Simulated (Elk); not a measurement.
## Single-point calculation, with input and output: HfS2 (part 2 of 2)

HfS2 (P-3m1, 3 atoms in the cell); DFT, TB-mBJ exchange potential with LDA correlation, all-electron APW+lo, Dirac cores, scalar-relativistic bands, no spin polarisation (Elk 11.2.3 (patched build)); R·Gmax 8, 9×9×5 k-mesh. The structure derives from a Materials Project entry. The run did not end well. It belongs to a series of runs on one base structure; here: TB-mBJ exchange potential.

Geometry of the input (Å; fractional positions):
```
3.6397  0.0000  0.0000
-1.8198  3.1520  0.0000
0.0000  0.0000  6.0556
Hf 0.0000  0.0000  0.0000
S  0.6667  0.3333  0.7640
S  0.3333  0.6667  0.2360
```

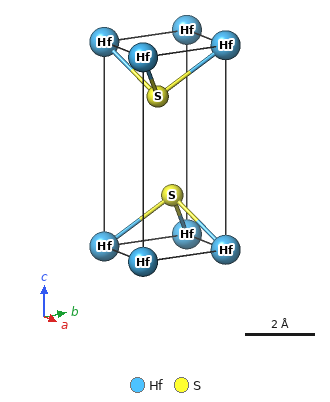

Fig. 1: The structure (ball-and-stick view of the cell of the calculation, seen slightly off an axis).

INFO.OUT, continued
```
Energies :
 Fermi                       :    -0.18808873380907
 sum of occupied eigenvalues :     -10089.731486820
 electron kinetic            :      17812.341361500
 core electron kinetic       :      17501.157670251
 Coulomb                     :     -33277.462859368
 Coulomb potential           :     -27494.935879710
 nuclear-nuclear             :     -1056.3680619927
 electron-nuclear            :     -36967.062694360
 Hartree                     :      4745.9678969852
 Madelung                    :     -19529.994919513
 xc potential                :     -407.13696861070
 exchange                    :      0.0000000000000
 correlation                 :      0.0000000000000
 electron entropic           :    -0.62466717373822E-02
 total energy                :     -15465.127744539

Density of states at Fermi energy :    1984.749798
 (states/Hartree/unit cell)

Estimated indirect band gap :   0.4100273672E-03
 from k-point 9 to k-point 47
Estimated direct band gap   :   0.8083840297E-03
 at k-point 9

Charges :
 core                        :    66.00000000
 valence                     :    38.00000000
 interstitial                :    5.173783428
 muffin-tins (core leakage)
  species : 1 (Hf)
   atom 1                    :    66.72035892     (  0.1663181450E-06)
  species : 2 (S)
   atom 1                    :    16.05292883     (  0.1031069373E-03)
   atom 2                    :    16.05292883     (  0.1031069373E-03)
 total in muffin-tins        :    98.82621657
 total calculated charge     :    104.0021414
 total charge                :    104.0000000
 error                       :   0.2141352452E-02

Tran-Blaha '09 constant c :    1.389418292

┌─────────────────┐
│ Loop number : 2 │
└─────────────────┘

Energies :
 Fermi                       :     0.11979001004505
 sum of occupied eigenvalues :     -10109.030136731
 electron kinetic            :      17758.067486883
 core electron kinetic       :      17494.043109518
 Coulomb                     :     -33165.749801587
 Coulomb potential           :     -27498.390871348
 nuclear-nuclear             :     -1056.3680619927
 electron-nuclear            :     -36744.435413790
 Hartree                     :      4635.0536741953
 Madelung                    :     -19416.554365913
 xc potential                :     -368.70675226576
 exchange                    :      0.0000000000000
 correlation                 :      0.0000000000000
 electron entropic           :    -0.15619002258479E-03
 total energy                :     -15407.682470894

Density of states at Fermi energy :    47.36162208
 (states/Hartree/unit cell)

Estimated indirect band gap :   0.1279572221E-02
 from k-point 32 to k-point 47
Estimated direct band gap   :   0.1599205314E-01
 at k-point 33

Charges :
 core                        :    66.00000000
 valence                     :    38.00000000
 interstitial                :    7.398985616
 muffin-tins (core leakage)
  species : 1 (Hf)
   atom 1                    :    66.89068129     ( -0.2460299413E-06)
  species : 2 (S)
   atom 1                    :    14.85516655     (  0.2070548533E-03)
   atom 2                    :    14.85516655     (  0.2070548533E-03)
 total in muffin-tins        :    96.60101438
 total calculated charge     :    104.0004284
 total charge                :    104.0000000
 error                       :   0.4283949441E-03

Tran-Blaha '09 constant c :    1.251798775

RMS change in Kohn-Sham potential (target) :    17971.78921     (  0.6000000000    )
Absolute change in total energy (target)   :    57.44527365     (  0.1000000000E-06)

[... loops left out ...]

┌──────────────────┐
│ Loop number : 79 │
└──────────────────┘

Energies :
 Fermi                       :     0.20278788812694
 sum of occupied eigenvalues :     -9704.8111343259
 electron kinetic            :      17707.866940836
 core electron kinetic       :      17144.844044699
 Coulomb                     :     -33242.560766519
 Coulomb potential           :     -26922.094599252
 nuclear-nuclear             :     -1056.3680619927
 electron-nuclear            :     -37465.731883105
 Hartree                     :      5279.5391785791
 Madelung                    :     -19781.513466893
 xc potential                :     -490.58347591003
 exchange                    :      0.0000000000000
 correlation                 :      0.0000000000000
 electron entropic           :    -0.20792240711515E-11
 total energy                :     -15534.693825683

Density of states at Fermi energy :   0.9982441625E-07
 (states/Hartree/unit cell)

Estimated indirect band gap :   0.7295536037E-01
 from k-point 2 to k-point 37
Estimated direct band gap   :   0.1002418872
 at k-point 20

Charges :
 core                        :    66.00000000
 valence                     :    38.00000000
 interstitial                :    7.007433746
 muffin-tins (core leakage)
  species : 1 (Hf)
   atom 1                    :    69.37525648     (  0.3415540483E-05)
  species : 2 (S)
   atom 1                    :    13.80865489     (  0.3682295897E-03)
   atom 2                    :    13.80865489     (  0.3682295897E-03)
 total in muffin-tins        :    96.99256625
 total calculated charge     :    103.9998959
 total charge                :    104.0000000
 error                       :   0.1040967734E-03

Tran-Blaha '09 constant c :    1.267568976

RMS change in Kohn-Sham potential (target) :   0.5848869022     (  0.6000000000    )
Absolute change in total energy (target)   :   0.1484013574E-03 (  0.1000000000E-06)

┌──────────────────┐
│ Loop number : 80 │
└──────────────────┘

Reached self-consistent loops maximum

Energies :
 Fermi                       :     0.20278873693290
 sum of occupied eigenvalues :     -9704.8111430680
 electron kinetic            :      17707.866879680
 core electron kinetic       :      17144.843939368
 Coulomb                     :     -33242.560884789
 Coulomb potential           :     -26922.094434744
 nuclear-nuclear             :     -1056.3680619927
 electron-nuclear            :     -37465.732292238
 Hartree                     :      5279.5394694410
 Madelung                    :     -19781.513667417
 xc potential                :     -490.58358800359
 exchange                    :      0.0000000000000
 correlation                 :      0.0000000000000
 electron entropic           :    -0.20792256258045E-11
 total energy                :     -15534.694005109

Density of states at Fermi energy :   0.9982448560E-07
 (states/Hartree/unit cell)

Estimated indirect band gap :   0.7295485610E-01
 from k-point 2 to k-point 37
Estimated direct band gap   :   0.1002413027
 at k-point 20

Charges :
 core                        :    66.00000000
 valence                     :    38.00000000
 interstitial                :    7.007432924
 muffin-tins (core leakage)
  species : 1 (Hf)
   atom 1                    :    69.37526168     (  0.3415535112E-05)
  species : 2 (S)
   atom 1                    :    13.80865270     (  0.3682305092E-03)
   atom 2                    :    13.80865270     (  0.3682305092E-03)
 total in muffin-tins        :    96.99256708
 total calculated charge     :    103.9998959
 total charge                :    104.0000000
 error                       :   0.1040901154E-03

Tran-Blaha '09 constant c :    1.267568680

┌──────────────────────────────┐
│ Self-consistent loop stopped │
└──────────────────────────────┘

Warning : core states of species 2 leak from the muffin-tin :   0.3682305092E-03

Wrote STATE.OUT
```

File EVALCORE.OUT
```
Species :    1 (Hf), atom :    1
 n =  1, l =  0, k =  1 :   -2398.972594
 n =  2, l =  0, k =  1 :   -409.7297378
 n =  2, l =  1, k =  1 :   -391.2345823
 n =  2, l =  1, k =  2 :   -347.3043763
 n =  3, l =  0, k =  1 :   -93.17509039
 n =  3, l =  1, k =  1 :   -84.94940129
 n =  3, l =  1, k =  2 :   -75.53312330
 n =  3, l =  2, k =  2 :   -61.64931457
 n =  3, l =  2, k =  3 :   -59.59861480
 n =  4, l =  0, k =  1 :   -18.55523811
 n =  4, l =  1, k =  1 :   -15.17516124
 n =  4, l =  1, k =  2 :   -13.05305552
 n =  4, l =  2, k =  2 :   -7.502292329
 n =  4, l =  2, k =  3 :   -7.112802215

Species :    2 (S), atom :    1
 n =  1, l =  0, k =  1 :   -88.42853312
 n =  2, l =  0, k =  1 :   -7.463955110
 n =  2, l =  1, k =  1 :   -5.378589351
 n =  2, l =  1, k =  2 :   -5.332481664

Species :    2 (S), atom :    2
 n =  1, l =  0, k =  1 :   -88.42853312
 n =  2, l =  0, k =  1 :   -7.463955110
 n =  2, l =  1, k =  1 :   -5.378589351
 n =  2, l =  1, k =  2 :   -5.332481664
```

File LINENGY.OUT
```
Species : 1 (Hf), atom : 1
 APW functions :
  l = 0, energy derivative = 0 :   0.1500000000
  l = 1, energy derivative = 0 :   0.1500000000
  l = 2, energy derivative = 0 :   0.1500000000
  l = 3, energy derivative = 0 :   0.1500000000
  l = 4, energy derivative = 0 :   0.1500000000
  l = 5, energy derivative = 0 :   0.1500000000
  l = 6, energy derivative = 0 :   0.1500000000
  l = 7, energy derivative = 0 :   0.1500000000
  l = 8, energy derivative = 0 :   0.1500000000
  l = 9, energy derivative = 0 :   0.1500000000
  l = 10, energy derivative = 0 :   0.1500000000
 local-orbital functions :
  l.o. = 1, l = 0, energy derivative = 0 :   0.1500000000
  l.o. = 1, l = 0, energy derivative = 1 :   0.1500000000
  l.o. = 2, l = 1, energy derivative = 0 :   0.1500000000
  l.o. = 2, l = 1, energy derivative = 1 :   0.1500000000
  l.o. = 3, l = 2, energy derivative = 0 :   0.1500000000
  l.o. = 3, l = 2, energy derivative = 1 :   0.1500000000
  l.o. = 4, l = 3, energy derivative = 0 :   0.1500000000
  l.o. = 4, l = 3, energy derivative = 1 :   0.1500000000
  l.o. = 5, l = 3, energy derivative = 0 :   0.1500000000
  l.o. = 5, l = 3, energy derivative = 0 :  -0.2562124257
  l.o. = 6, l = 0, energy derivative = 0 :   0.1500000000
  l.o. = 6, l = 0, energy derivative = 0 :   -2.062800377
  l.o. = 7, l = 1, energy derivative = 0 :   0.1500000000
  l.o. = 7, l = 1, energy derivative = 0 :  -0.9063668004
  l.o. = 8, l = 3, energy derivative = 0 :   0.1500000000
  l.o. = 8, l = 3, energy derivative = 1 :   0.1500000000
  l.o. = 8, l = 3, energy derivative = 2 :   0.1500000000

Species : 2 (S), atom : 1
 APW functions :
  l = 0, energy derivative = 0 :   0.1500000000
  l = 1, energy derivative = 0 :   0.1500000000
  l = 2, energy derivative = 0 :   0.1500000000
  l = 3, energy derivative = 0 :   0.1500000000
  l = 4, energy derivative = 0 :   0.1500000000
  l = 5, energy derivative = 0 :   0.1500000000
  l = 6, energy derivative = 0 :   0.1500000000
  l = 7, energy derivative = 0 :   0.1500000000
  l = 8, energy derivative = 0 :   0.1500000000
  l = 9, energy derivative = 0 :   0.1500000000
  l = 10, energy derivative = 0 :   0.1500000000
 local-orbital functions :
  l.o. = 1, l = 0, energy derivative = 0 :   0.1500000000
  l.o. = 1, l = 0, energy derivative = 1 :   0.1500000000
  l.o. = 2, l = 1, energy derivative = 0 :   0.1500000000
  l.o. = 2, l = 1, energy derivative = 1 :   0.1500000000
  l.o. = 3, l = 0, energy derivative = 0 :   0.1500000000
  l.o. = 3, l = 0, energy derivative = 0 :   0.1767487731
  l.o. = 4, l = 2, energy derivative = 0 :   0.3000000000
  l.o. = 4, l = 2, energy derivative = 1 :   0.3000000000
  l.o. = 5, l = 2, energy derivative = 0 :   0.3000000000
  l.o. = 5, l = 2, energy derivative = 1 :   0.3000000000
  l.o. = 5, l = 2, energy derivative = 2 :   0.3000000000

Species : 2 (S), atom : 2
 APW functions :
  l = 0, energy derivative = 0 :   0.1500000000
  l = 1, energy derivative = 0 :   0.1500000000
  l = 2, energy derivative = 0 :   0.1500000000
  l = 3, energy derivative = 0 :   0.1500000000
  l = 4, energy derivative = 0 :   0.1500000000
  l = 5, energy derivative = 0 :   0.1500000000
  l = 6, energy derivative = 0 :   0.1500000000
  l = 7, energy derivative = 0 :   0.1500000000
  l = 8, energy derivative = 0 :   0.1500000000
  l = 9, energy derivative = 0 :   0.1500000000
  l = 10, energy derivative = 0 :   0.1500000000
 local-orbital functions :
  l.o. = 1, l = 0, energy derivative = 0 :   0.1500000000
  l.o. = 1, l = 0, energy derivative = 1 :   0.1500000000
  l.o. = 2, l = 1, energy derivative = 0 :   0.1500000000
  l.o. = 2, l = 1, energy derivative = 1 :   0.1500000000
  l.o. = 3, l = 0, energy derivative = 0 :   0.1500000000
  l.o. = 3, l = 0, energy derivative = 0 :   0.1767487731
  l.o. = 4, l = 2, energy derivative = 0 :   0.3000000000
  l.o. = 4, l = 2, energy derivative = 1 :   0.3000000000
  l.o. = 5, l = 2, energy derivative = 0 :   0.3000000000
  l.o. = 5, l = 2, energy derivative = 1 :   0.3000000000
  l.o. = 5, l = 2, energy derivative = 2 :   0.3000000000
```

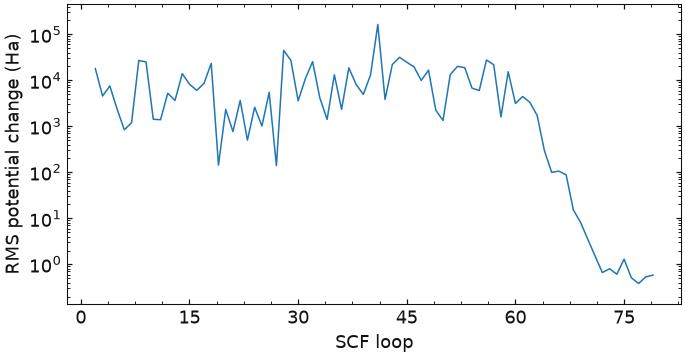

Fig. 2: Convergence of the self-consistent field: RMS potential change against the SCF loop. The residual comes down slowly and unevenly, and has reached only 0.6 when the run stops.

What the run reported

| quantity | value |
| --- | --- |
| outcome | not converged |
| space group (tolerance 0.01 Å) | P-3m1 (164) |
| energy without exchange and correlation | −15534.694005 hartree |
| Fermi energy | 0.202789 hartree |
| gap on the k-point mesh | 1.99 eV |
| hardware | 1 thread of Intel Xeon (Sapphire Rapids), 64 GiB of memory available, shared host |
| wall time | 8.4 min |
| peak memory | 0.16 GiB |

Diagnosis

The run did not converge. Its last values aren't those of a finished run. Warnings of the run: could not find 1 linearisation energies (in several loops); could not find 2 linearisation energies (in several loops); minimum eigenvalue less than minimum linearisation energy :   -18.75870918      -4.452900000 (in several loops).
